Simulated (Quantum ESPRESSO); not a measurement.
# Electronic-structure run, with input and output: Ru (part 2 of 2)

Ru (2 atoms in the cell); Kohn-Sham DFT of a periodic cell, PBEsol, PseudoDojo 0.4.1 SR PBEsol standard, no spin polarisation (Quantum ESPRESSO 7.5); cutoff 1142.88 eV, 11×11×6 k-mesh, fermi-dirac of 0.05 eV. The structure derives from an entry of the Crystallography Open Database.

**The program's output, continued**
```
   -49.4695 -49.3099 -19.8915 -19.2262 -19.1806 -19.1035 -18.9650 -18.9430
    16.6217  18.0648  20.0762  20.6069  21.0413  21.3493  21.8468  22.0289
    22.6261  22.7377  24.9496  27.5490  35.1165  39.3463  41.6184  41.9067

          k = 0.1422 0.2464 0.3296 (  2399 PWs)   bands (ev):

   -49.4361 -49.3440 -19.7340 -19.3022 -19.1711 -19.1052 -19.0054 -19.0015
    17.3293  18.3598  19.9046  20.1845  20.5039  21.2132  21.6388  21.7071
    23.2960  23.5187  24.6667  25.9885  37.6768  39.0424  40.7355  42.1873

          k = 0.1422 0.2464-0.4943 (  2400 PWs)   bands (ev):

   -49.3902 -49.3902 -19.5172 -19.5172 -19.0998 -19.0998 -19.0451 -19.0451
    18.1725  18.1725  19.7212  19.7212  20.9109  20.9109  21.3969  21.3969
    24.0439  24.0439  24.6781  24.6781  39.0056  39.0056  41.6861  41.6861

          k = 0.1422 0.4106 0.0000 (  2391 PWs)   bands (ev):

   -49.4421 -49.2850 -19.8487 -19.4164 -19.3189 -19.1678 -18.9931 -18.9698
    17.3001  18.3606  19.6231  19.9228  21.0638  21.1546  22.2136  22.4245
    22.7035  23.4064  25.1676  30.7393  33.5435  38.4704  39.9509  40.9631

          k = 0.1422 0.4106 0.1648 (  2392 PWs)   bands (ev):

   -49.4317 -49.2956 -19.8213 -19.3869 -19.3380 -19.1820 -19.0108 -18.9779
    17.4487  18.5166  19.6046  19.8543  20.8011  21.3428  21.8558  22.5426
    23.0948  23.3363  25.0798  29.1718  35.2453  38.6608  40.1147  40.9160

          k = 0.1422 0.4106 0.3296 (  2384 PWs)   bands (ev):

   -49.4032 -49.3246 -19.7389 -19.4652 -19.2698 -19.1692 -19.0548 -19.0234
    17.8580  18.9550  19.1470  20.0273  20.4116  21.3550  21.5793  22.4264
    23.5972  23.8735  24.7679  27.0447  37.6196  39.2104  40.4684  40.8561

          k = 0.1422 0.4106-0.4943 (  2390 PWs)   bands (ev):

   -49.3640 -49.3640 -19.6104 -19.6104 -19.1662 -19.1662 -19.0850 -19.0850
    18.4537  18.4537  19.6093  19.6093  20.7390  20.7390  21.9744  21.9744
    24.1917  24.1917  25.2440  25.2440  39.2727  39.2727  40.7807  40.7807

          k = 0.1422 0.5748 0.0000 (  2383 PWs)   bands (ev):

   -49.3955 -49.2748 -19.7203 -19.6152 -19.4722 -19.2640 -19.0467 -19.0349
    17.9894  18.2587  18.9023  20.0458  20.7342  21.3926  21.8308  23.3486
    23.8645  24.7631  25.2970  32.9616  33.4519  35.4673  38.0555  39.5351

          k = 0.1422 0.5748 0.1648 (  2384 PWs)   bands (ev):

   -49.3874 -49.2829 -19.7774 -19.5566 -19.4649 -19.2614 -19.0649 -19.0273
    17.8464  18.3671  19.1744  19.8279  20.8281  21.3672  22.0068  23.3062
    24.0785  24.3771  25.3356  30.5187  35.4198  36.1755  38.5171  39.6055

          k = 0.1422 0.5748 0.3296 (  2391 PWs)   bands (ev):

   -49.3654 -49.3051 -19.7987 -19.6439 -19.3261 -19.2252 -19.1117 -19.0456
    17.8006  18.5710  19.0018  19.9987  20.9141  21.5346  22.1245  23.0950
    24.1563  24.6054  25.2183  28.0299  36.4237  38.2424  38.9157  39.9742

          k = 0.1422 0.5748-0.4943 (  2400 PWs)   bands (ev):

   -49.3353 -49.3353 -19.7470 -19.7470 -19.2154 -19.2154 -19.1128 -19.1128
    18.0924  18.0924  19.5421  19.5421  21.4755  21.4755  22.3279  22.3279
    24.7524  24.7524  25.9564  25.9564  37.6700  37.6700  40.2281  40.2281

          k = 0.1422 0.7391 0.0000 (  2380 PWs)   bands (ev):

   -49.3545 -49.2722 -19.7685 -19.5926 -19.5896 -19.3311 -19.1348 -19.0664
    17.7418  18.2485  18.3412  20.5489  20.9494  21.5227  21.8492  24.4774
    24.8043  25.3693  26.4207  31.8907  34.3685  34.9103  36.3788  38.5739

          k = 0.1422 0.7391 0.1648 (  2372 PWs)   bands (ev):

   -49.3490 -49.2777 -19.8350 -19.6597 -19.4776 -19.3118 -19.1269 -19.0693
    17.6488  17.9338  19.1359  19.8749  20.7363  21.8521  22.5034  24.3154
    24.8741  24.9877  26.3899  30.7938  34.0090  36.0559  36.9840  38.5982

          k = 0.1422 0.7391 0.3296 (  2377 PWs)   bands (ev):

   -49.3339 -49.2928 -19.8875 -19.7739 -19.3441 -19.2386 -19.1610 -19.0696
    17.4919  18.1541  18.9715  19.6925  21.0189  22.2738  23.1857  23.5193
    24.5821  25.3520  26.2807  28.7927  34.4703  36.1623  38.5284  39.2400

          k = 0.1422 0.7391-0.4943 (  2384 PWs)   bands (ev):

   -49.3134 -49.3134 -19.8645 -19.8645 -19.2514 -19.2514 -19.1201 -19.1201
    17.7654  17.7654  19.2549  19.2549  22.0411  22.0411  23.0584  23.0584
    25.1013  25.1013  27.0764  27.0764  35.3264  35.3264  40.0481  40.0481

          k = 0.1422 0.9033 0.0000 (  2380 PWs)   bands (ev):

   -49.3362 -49.2742 -19.8254 -19.6335 -19.5284 -19.3550 -19.1843 -19.0783
    17.6042  18.0245  18.3325  20.4934  21.3959  21.4029  22.0512  25.0599
    25.1463  25.3913  27.9005  29.8994  34.8292  35.6703  35.8517  38.1570

          k = 0.1422 0.9033 0.1648 (  2368 PWs)   bands (ev):

   -49.3321 -49.2783 -19.8769 -19.6992 -19.4555 -19.3203 -19.1651 -19.0843
    17.5400  17.7453  19.0811  19.9693  20.5762  22.1185  22.8154  24.7525
    25.1139  25.2680  27.6031  29.6440  34.5810  35.1911  36.3811  38.5273

          k = 0.1422 0.9033 0.3296 (  2367 PWs)   bands (ev):

   -49.3207 -49.2897 -19.9281 -19.8206 -19.3529 -19.2195 -19.1916 -19.0816
    17.3646  17.9978  18.9610  19.5674  20.9408  22.7140  23.3480  23.9033
    25.0390  25.4294  27.1472  28.8910  34.2224  34.4514  38.0602  39.4096

          k = 0.1422 0.9033-0.4943 (  2360 PWs)   bands (ev):

   -49.3052 -49.3052 -19.9098 -19.9098 -19.2654 -19.2654 -19.1202 -19.1202
    17.6470  17.6470  19.1366  19.1366  22.0597  22.0597  23.6924  23.6924
    25.0640  25.0640  27.8264  27.8264  34.1465  34.1465  39.7645  39.7645

          k = 0.2845 0.4927 0.0000 (  2389 PWs)   bands (ev):

   -49.4016 -49.2757 -19.7381 -19.5158 -19.5090 -19.2320 -19.0717 -19.0353
    18.2311  18.7724  19.0960  19.1692  20.6170  21.2941  21.9790  22.8043
    23.8647  24.7952  25.1819  32.7489  33.6012  36.7228  37.0060  40.1095

          k = 0.2845 0.4927 0.1648 (  2384 PWs)   bands (ev):

   -49.3932 -49.2842 -19.7640 -19.5306 -19.4372 -19.2613 -19.0874 -19.0210
    18.2257  18.6933  19.2142  19.3212  20.8037  21.2637  21.6696  22.8864
    24.1385  24.3144  25.3712  30.4991  35.6543  37.3097  37.3451  40.0560

          k = 0.2845 0.4927 0.3296 (  2388 PWs)   bands (ev):

   -49.3703 -49.3074 -19.7670 -19.6098 -19.2987 -19.2695 -19.1221 -19.0337
    18.2414  18.5684  19.5516  19.7214  20.7382  20.9768  21.5058  22.9396
    24.1787  24.6006  25.4044  28.0381  37.4448  38.1468  39.0742  39.8427

          k = 0.2845 0.4927-0.4943 (  2386 PWs)   bands (ev):

   -49.3389 -49.3389 -19.7084 -19.7084 -19.2419 -19.2419 -19.1000 -19.1000
    18.3771  18.3771  20.0365  20.0365  20.4201  20.4201  22.1516  22.1516
    24.9039  24.9039  25.9729  25.9729  38.7192  38.7192  39.8579  39.8579

          k = 0.2845 0.6569 0.0000 (  2375 PWs)   bands (ev):

   -49.3594 -49.2719 -19.6731 -19.6097 -19.5744 -19.3343 -19.1408 -19.1219
    18.4223  18.5037  18.7223  19.8117  20.4356  21.5907  21.7183  23.5117
    24.8265  25.1855  26.4477  33.3988  34.4331  34.8484  35.2265  39.3631

          k = 0.2845 0.6569 0.1648 (  2377 PWs)   bands (ev):

   -49.3536 -49.2778 -19.7556 -19.6497 -19.4494 -19.3539 -19.1636 -19.0795
    18.1668  18.6677  18.9728  19.5763  20.7902  21.4375  21.7567  23.5121
    24.6067  25.0546  26.6457  31.5762  34.5074  35.7007  36.8163  39.2059

          k = 0.2845 0.6569 0.3296 (  2378 PWs)   bands (ev):

   -49.3376 -49.2938 -19.8155 -19.7259 -19.3805 -19.2945 -19.1768 -19.0534
    18.0473  18.6039  19.1123  20.1717  20.5113  21.3498  21.9230  23.1366
    24.3804  25.4049  26.8775  29.2417  35.4448  36.8879  37.8914  39.4119

          k = 0.2845 0.6569-0.4943 (  2384 PWs)   bands (ev):

   -49.3157 -49.3157 -19.8000 -19.8000 -19.3247 -19.3247 -19.0974 -19.0974
    18.2091  18.2091  19.7573  19.7573  21.0472  21.0472  22.2182  22.2182
    25.2478  25.2478  27.5104  27.5104  36.6723  36.6723  38.5824  38.5824

          k = 0.2845 0.8212 0.0000 (  2380 PWs)   bands (ev):

   -49.3284 -49.2756 -19.7657 -19.5890 -19.4999 -19.4223 -19.2068 -19.1784
    18.0548  18.2456  18.7761  20.4409  20.5746  21.2593  22.1077  24.4110
    25.1091  25.1845  28.1700  30.9197  34.0484  35.3376  36.5514  38.8522

          k = 0.2845 0.8212 0.1648 (  2376 PWs)   bands (ev):

   -49.3248 -49.2791 -19.8084 -19.6624 -19.4909 -19.3403 -19.2269 -19.1296
    17.8805  18.3969  19.1787  19.7899  20.5013  21.7503  22.1990  24.3342
    24.6213  25.2722  28.2918  30.7412  34.5245  34.7287  36.4331  38.9901

          k = 0.2845 0.8212 0.3296 (  2370 PWs)   bands (ev):

   -49.3151 -49.2887 -19.8620 -19.7759 -19.4520 -19.3008 -19.1845 -19.0757
    17.8242  18.6716  18.9774  20.1203  20.1376  21.9796  22.5554  23.3654
    24.5857  25.3940  28.5747  30.0618  34.1885  35.5281  36.1682  39.0026

          k = 0.2845 0.8212-0.4943 (  2362 PWs)   bands (ev):

   -49.3019 -49.3019 -19.8540 -19.8540 -19.3777 -19.3777 -19.0919 -19.0919
    18.1192  18.1192  19.4987  19.4987  21.2371  21.2371  22.8365  22.8365
    25.0522  25.0522  29.1807  29.1807  34.6534  34.6534  37.8187  37.8187

          k = 0.4267 0.7391 0.0000 (  2380 PWs)   bands (ev):

   -49.3253 -49.2763 -19.7058 -19.5936 -19.4886 -19.4276 -19.2533 -19.2158
    18.0844  18.8579  19.0853  19.8287  20.4167  21.1917  22.1557  23.9218
    25.0816  25.1237  28.2468  32.0606  32.7692  35.6008  36.8657  39.3135

          k = 0.4267 0.7391 0.1648 (  2382 PWs)   bands (ev):

   -49.3220 -49.2795 -19.7122 -19.7037 -19.4866 -19.3723 -19.2585 -19.1476
    18.1645  18.8824  19.2592  19.4114  20.9294  20.9514  22.0940  23.9415
    24.4887  25.2730  28.5002  31.9044  33.3004  34.6078  37.7844  39.0111

          k = 0.4267 0.7391 0.3296 (  2373 PWs)   bands (ev):

   -49.3130 -49.2885 -19.7956 -19.7614 -19.5016 -19.3669 -19.1708 -19.0771
    18.3135  18.6759  19.4183  19.7345  20.5346  21.2136  22.0323  23.1366
    24.4731  25.3932  28.9879  30.9188  34.5454  34.7195  37.1621  37.4659

          k = 0.4267 0.7391-0.4943 (  2360 PWs)   bands (ev):

   -49.3007 -49.3007 -19.8112 -19.8112 -19.4403 -19.4403 -19.0832 -19.0832
    18.4539  18.4539  19.7610  19.7610  20.8085  20.8085  22.2767  22.2767
    25.0831  25.0831  29.7488  29.7488  35.7886  35.7886  36.1029  36.1029

          k = 0.4267 0.9033 0.0000 (  2388 PWs)   bands (ev):

   -49.3057 -49.2847 -19.7203 -19.5348 -19.5190 -19.4056 -19.3025 -19.2887
    17.9621  18.9539  19.1407  19.9840  20.5427  20.9091  22.3936  24.4202
    24.8236  25.0417  29.7855  30.5263  31.9377  36.9123  38.2300  39.2551

          k = 0.4267 0.9033 0.1648 (  2375 PWs)   bands (ev):

   -49.3043 -49.2861 -19.7292 -19.6233 -19.5962 -19.3384 -19.2826 -19.1969
    18.1114  19.0205  19.1058  19.7300  20.6220  20.9998  22.3486  24.3731
    24.4742  24.9240  30.1809  30.6614  32.4635  36.1785  36.6817  38.4863

          k = 0.4267 0.9033 0.3296 (  2358 PWs)   bands (ev):

   -49.3004 -49.2899 -19.7863 -19.7433 -19.5767 -19.4062 -19.1457 -19.0997
    18.3876  18.9783  19.2691  19.4884  20.6821  21.0480  22.3091  23.1842
    24.6321  24.9889  30.8764  31.0271  33.7304  35.0637  35.2590  37.0198

          k = 0.4267 0.9033-0.4943 (  2358 PWs)   bands (ev):

   -49.2951 -49.2951 -19.8040 -19.8040 -19.4950 -19.4950 -19.0778 -19.0778
    18.6432  18.6432  19.5502  19.5502  20.8156  20.8156  22.4605  22.4605
    24.8520  24.8520  31.2836  31.2836  34.3961  34.3961  35.5744  35.5744

     the Fermi energy is    23.4907 ev

!    total energy              =    -404.09452368 Ry
     estimated scf accuracy    <          1.7E-10 Ry
     smearing contrib. (-TS)   =      -0.00123358 Ry
     internal energy E=F+TS    =    -404.09329010 Ry

     The total energy is F=E-TS. E is the sum of the following terms:
     one-electron contribution =     -64.78186826 Ry
     hartree contribution      =      56.55345904 Ry
     xc contribution           =     -67.88046799 Ry
     ewald contribution        =    -327.98441288 Ry

     convergence has been achieved in   8 iterations

     Forces acting on atoms (cartesian axes, Ry/au):

     atom    1 type  1   force =     0.00000000   -0.00000000    0.00000000
     atom    2 type  1   force =    -0.00000000    0.00000000    0.00000000

     Total force =     0.000000     Total SCF correction =     0.000000

     Computing stress (Cartesian axis) and pressure

          total   stress  (Ry/bohr**3)                   (kbar)     P=      -55.99
  -0.00037016  -0.00000000   0.00000000          -54.45       -0.00        0.00
  -0.00000000  -0.00037016   0.00000000           -0.00      -54.45        0.00
   0.00000000   0.00000000  -0.00040159            0.00        0.00      -59.08

=------------------------------------------------------------------------------=
   JOB DONE.
=------------------------------------------------------------------------------=
```

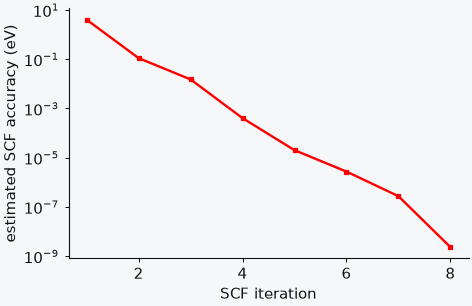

**Figure 1.** Convergence of the self-consistent field: estimated SCF accuracy against the iteration. The field takes 8 iterations in all.

This output came from the following input.

**The input**
```
&CONTROL
  calculation = 'scf'
  prefix = 'pwscf'
  outdir = './tmp'
  pseudo_dir = './pseudo'
  tprnfor = .true.
  tstress = .true.
  disk_io = 'low'
/
&SYSTEM
  ibrav = 0
  celldm(1) = 8
  nat = 2
  ntyp = 1
  ecutwfc = 84
  nbnd = 24
  occupations = 'smearing'
  smearing = 'fd'
  degauss = 0.00367493
/
&ELECTRONS
  conv_thr = 4d-10
  electron_maxstep = 120
  mixing_beta = 0.5
/
ATOMIC_SPECIES
Ru   101.0700 Ru.upf
CELL_PARAMETERS alat
  0.6391526185016   0.0000000000000   0.0000000000000
 -0.3195763092508   0.5535224045272   0.0000000000000
  0.0000000000000   0.0000000000000   1.0114522866294
ATOMIC_POSITIONS crystal
Ru     0.6666666667    0.3333333333    0.7500000000
Ru     0.3333333333    0.6666666667    0.2500000000
K_POINTS automatic
11 11 6 0 0 0
```

**File bands.in**
```
&CONTROL
  calculation = 'bands'
  prefix = 'pwscf'
  outdir = './tmp'
  pseudo_dir = './pseudo'
  disk_io = 'low'
  verbosity = 'high'
/
&SYSTEM
  ibrav = 0
  celldm(1) = 8
  nat = 2
  ntyp = 1
  ecutwfc = 84
  nbnd = 24
  occupations = 'smearing'
  smearing = 'fd'
  degauss = 0.00367493
/
&ELECTRONS
  conv_thr = 1d-08
  electron_maxstep = 120
  mixing_beta = 0.5
  diago_full_acc = .true.
  startingwfc = 'random'
/
ATOMIC_SPECIES
Ru   101.0700 Ru.upf
CELL_PARAMETERS alat
  0.6391526185016   0.0000000000000   0.0000000000000
 -0.3195763092508   0.5535224045272   0.0000000000000
  0.0000000000000   0.0000000000000   1.0114522866294
ATOMIC_POSITIONS crystal
Ru     0.6666666667    0.3333333333    0.7500000000
Ru     0.3333333333    0.6666666667    0.2500000000
K_POINTS crystal
60
 0.0000000000  0.0000000000  0.0000000000 1
 0.0714285714  0.0000000000  0.0000000000 1
 0.1428571429  0.0000000000  0.0000000000 1
 0.2142857143  0.0000000000  0.0000000000 1
 0.2857142857  0.0000000000  0.0000000000 1
 0.3571428571  0.0000000000  0.0000000000 1
 0.4285714286  0.0000000000  0.0000000000 1
 0.5000000000  0.0000000000  0.0000000000 1
 0.4583333333  0.0833333333  0.0000000000 1
 0.4166666667  0.1666666667  0.0000000000 1
 0.3750000000  0.2500000000  0.0000000000 1
 0.3333333333  0.3333333333  0.0000000000 1
 0.2962962963  0.2962962963  0.0000000000 1
 0.2592592593  0.2592592593  0.0000000000 1
 0.2222222222  0.2222222222  0.0000000000 1
 0.1851851852  0.1851851852  0.0000000000 1
 0.1481481481  0.1481481481  0.0000000000 1
 0.1111111111  0.1111111111  0.0000000000 1
 0.0740740741  0.0740740741  0.0000000000 1
 0.0370370370  0.0370370370  0.0000000000 1
 0.0000000000  0.0000000000  0.0000000000 1
 0.0000000000  0.0000000000  0.1250000000 1
 0.0000000000  0.0000000000  0.2500000000 1
 0.0000000000  0.0000000000  0.3750000000 1
 0.0000000000  0.0000000000  0.5000000000 1
 0.0625000000  0.0000000000  0.5000000000 1
 0.1250000000  0.0000000000  0.5000000000 1
 0.1875000000  0.0000000000  0.5000000000 1
 0.2500000000  0.0000000000  0.5000000000 1
 0.3125000000  0.0000000000  0.5000000000 1
 0.3750000000  0.0000000000  0.5000000000 1
 0.4375000000  0.0000000000  0.5000000000 1
 0.5000000000  0.0000000000  0.5000000000 1
 0.4666666667  0.0666666667  0.5000000000 1
 0.4333333333  0.1333333333  0.5000000000 1
 0.4000000000  0.2000000000  0.5000000000 1
 0.3666666667  0.2666666667  0.5000000000 1
 0.3333333333  0.3333333333  0.5000000000 1
 0.3030303030  0.3030303030  0.5000000000 1
 0.2727272727  0.2727272727  0.5000000000 1
 0.2424242424  0.2424242424  0.5000000000 1
 0.2121212121  0.2121212121  0.5000000000 1
 0.1818181818  0.1818181818  0.5000000000 1
 0.1515151515  0.1515151515  0.5000000000 1
 0.1212121212  0.1212121212  0.5000000000 1
 0.0909090909  0.0909090909  0.5000000000 1
 0.0606060606  0.0606060606  0.5000000000 1
 0.0303030303  0.0303030303  0.5000000000 1
 0.0000000000  0.0000000000  0.5000000000 1
 0.5000000000  0.0000000000  0.5000000000 1
 0.5000000000  0.0000000000  0.4000000000 1
 0.5000000000  0.0000000000  0.3000000000 1
 0.5000000000  0.0000000000  0.2000000000 1
 0.5000000000  0.0000000000  0.1000000000 1
 0.5000000000  0.0000000000  0.0000000000 1
 0.3333333333  0.3333333333  0.0000000000 1
 0.3333333333  0.3333333333  0.1250000000 1
 0.3333333333  0.3333333333  0.2500000000 1
 0.3333333333  0.3333333333  0.3750000000 1
 0.3333333333  0.3333333333  0.5000000000 1
```

Launch command:
```bash
OMP_NUM_THREADS=1 mpirun -n 2 pw.x -nk 2 -in pw.in > pw.out
OMP_NUM_THREADS=1 mpirun -n 2 pw.x -nk 2 -in bands.in > bands.out
```

**Results in brief**

| quantity | value |
| --- | --- |
| outcome | converged |
| space group (tolerance 0.01 Å) | P6₃/mmc (194) |
| electrons treated | 32 |
| free energy | −5497.9861 eV |
| Fermi energy | 23.491 eV |
| gap on the k-point mesh | none (metallic) |
| pressure | −5.60 GPa |
| largest force (length of the vector) | under 0.001 eV/Å |
| hardware | 2 threads of Intel Xeon (Granite Rapids), 128 GiB of memory available, shared host |
| wall time | 21 s (CPU time 40 s) |
| peak memory | 0.18 GiB |

**Remarks**

The cell is under a tension of 5.6 GPa at this level, so it is not at its volume of zero pressure.
